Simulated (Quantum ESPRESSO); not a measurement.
**Si: 7 runs along one coordinate**

System: Si (2 atoms in the cell).
Method: Kohn-Sham DFT of a periodic cell, PBE, SSSP 1.3 efficiency PBE, no spin polarisation (Quantum ESPRESSO 7.5).

The 7 runs differ only in the geometry, by an even scaling of the cell at fixed fractional positions. The structure derives from a Materials Project entry.

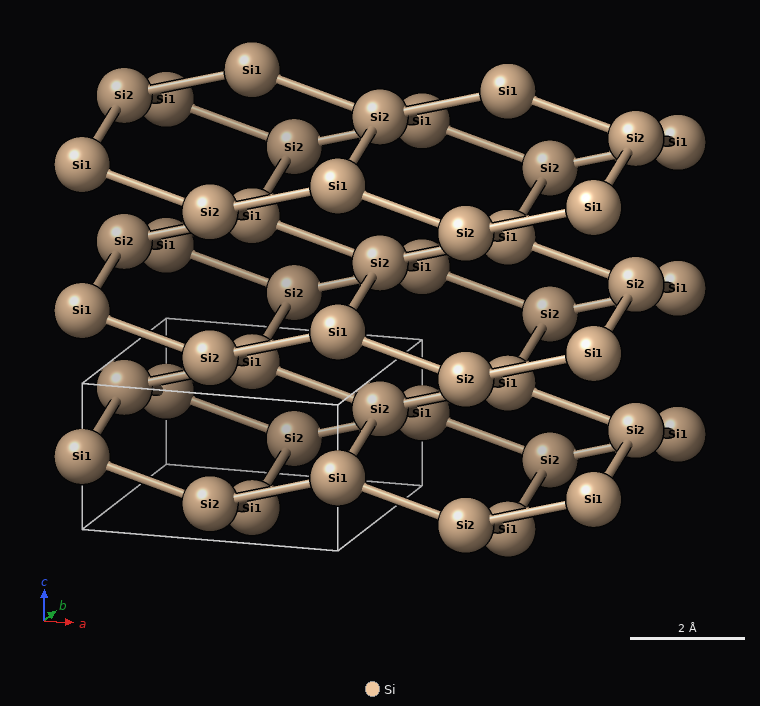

Figure 1. The structure of run 4 (ball-and-stick view of the cell 2 times as large as that of the calculation, set on its symmetry axes, repeated 2 × 1 × 3, seen slightly off an axis; atoms are numbered from 1 in the order of the input). An atom can appear more than once, as a periodic image.

### The input of run 4
```
&CONTROL
  calculation = 'scf'
  prefix = 'pwscf'
  outdir = './tmp'
  pseudo_dir = './pseudo'
  tprnfor = .true.
  tstress = .true.
  disk_io = 'low'
/
&SYSTEM
  ibrav = 0
  nat = 2
  ntyp = 1
  ecutwfc = 55
  ecutrho = 440
  nbnd = 9
  occupations = 'smearing'
  smearing = 'fd'
  degauss = 0.00367493
/
&ELECTRONS
  conv_thr = 4d-10
  electron_maxstep = 120
  mixing_beta = 0.5
/
ATOMIC_SPECIES
Si    28.0850 Si.pbe-n-rrkjus_psl.1.0.0.UPF
CELL_PARAMETERS angstrom
  -2.3713723045    2.3713723045    1.3292653899
   2.3713723045   -2.3713723045    1.3292653899
   2.3713723045    2.3713723045   -1.3292653899
ATOMIC_POSITIONS crystal
Si     0.5000000000    0.5000000000    0.0000000000
Si     0.2500000000    0.7500000000    0.5000000000
K_POINTS automatic
11 11 11 0 0 0
```

### File pp_density.in of run 4
```
&INPUTPP
  prefix = 'pwscf'
  outdir = './tmp'
  filplot = 'density.dat'
  plot_num = 0
/
&PLOT
  nfile = 1
  filepp(1) = 'density.dat'
  iflag = 3
  output_format = 6
  fileout = 'density.cube'
/
```

### File pp_potential.in of run 4
```
&INPUTPP
  prefix = 'pwscf'
  outdir = './tmp'
  filplot = 'potential.dat'
  plot_num = 11
/
&PLOT
  nfile = 1
  filepp(1) = 'potential.dat'
  iflag = 3
  output_format = 6
  fileout = 'potential.cube'
/
```

Command:
```bash
OMP_NUM_THREADS=1 pw.x -in pw.in > pw.out
OMP_NUM_THREADS=1 pp.x -in pp_density.in > pp_density.out
OMP_NUM_THREADS=1 pp.x -in pp_potential.in > pp_potential.out
```

Run 3 has the same physical settings and fractional positions; its lattice vectors (Å) are:
```
  -2.355457    2.355457    1.320344
   2.355457   -2.355457    1.320344
   2.355457    2.355457   -1.320344
```

### Results, with one run withheld

| run | volume per atom (Å³) | free energy per atom, from the lowest run given (meV) | pressure (GPa) |
| --- | --- | --- | --- |
| 1 | 14.053 | 44.72 | 11.87 |
| 2 | 14.352 | 25.60 | 8.66 |
| 3 | 14.651 | ? | ? |
| 4 | 14.950 | 3.80 | 3.21 |
| 5 | 15.249 | 0.00 | 0.90 |
| 6 | 15.548 | 0.28 | −1.17 |
| 7 | 15.847 | 4.19 | −3.00 |

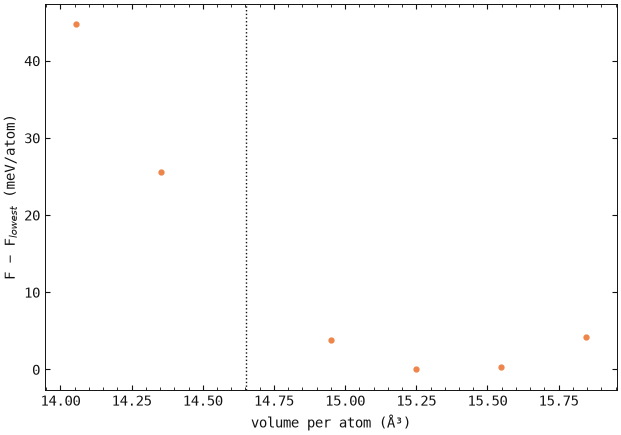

Figure 2. Free energy per atom of the runs given; the dotted line marks run 3.

What should run 3 give?

A cubic polynomial in V^(−2/3) (the Birch–Murnaghan form), fitted to the 6 runs given, misses them by at most 0.01 meV per atom. With x = V^(−2/3) − 0.16458 Å⁻², it reads F = 3.2753 + 2547.5 x + 4.4962e+05 x² + 9.2503e+05 x³ (meV per atom). At run 3 it gives 12.16 meV per atom, and the run itself gives 12.16. The slope of the fit gives a pressure −dF/dV of 5.79 GPa there, and the run prints 5.79 GPa. The fit has its minimum at 15.376 Å³ per atom, where V d²F/dV² gives 107 GPa. Cell shape and fractional positions are held, so this is the stiffness under even scaling; the relaxed bulk modulus wasn't computed.

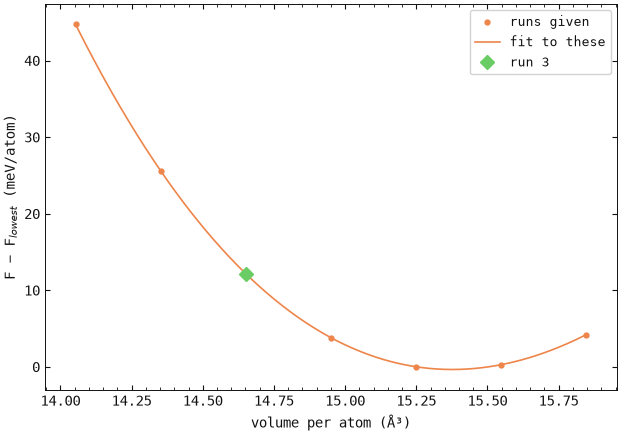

Figure 3. The fit and the withheld run.

### Some lines of the output (run 3)
```
[...]
     unit-cell volume          =     197.7397 (a.u.)^3
     number of k points=   126  Fermi-Dirac smearing, width (Ry)=  0.0037
     total energy              =     -22.79498374 Ry
     total energy              =     -22.79502173 Ry
     total energy              =     -22.79506436 Ry
     total energy              =     -22.79506940 Ry
     total energy              =     -22.79506950 Ry
     total energy              =     -22.79506951 Ry
     the Fermi energy is    10.1895 ev
!    total energy              =     -22.79506951 Ry
     The total energy is F=E-TS. E is the sum of the following terms:
     Computing stress (Cartesian axis) and pressure
          total   stress  (Ry/bohr**3)                   (kbar)     P=       57.87
```

Cost: 7 timed runs behind this (PBE single point; inputs of 2 atoms) took 17 to 21 s of wall time each (median 20 s), on one thread of AMD EPYC 7R13 (Zen 3). The hosts were shared, so the times are rough.
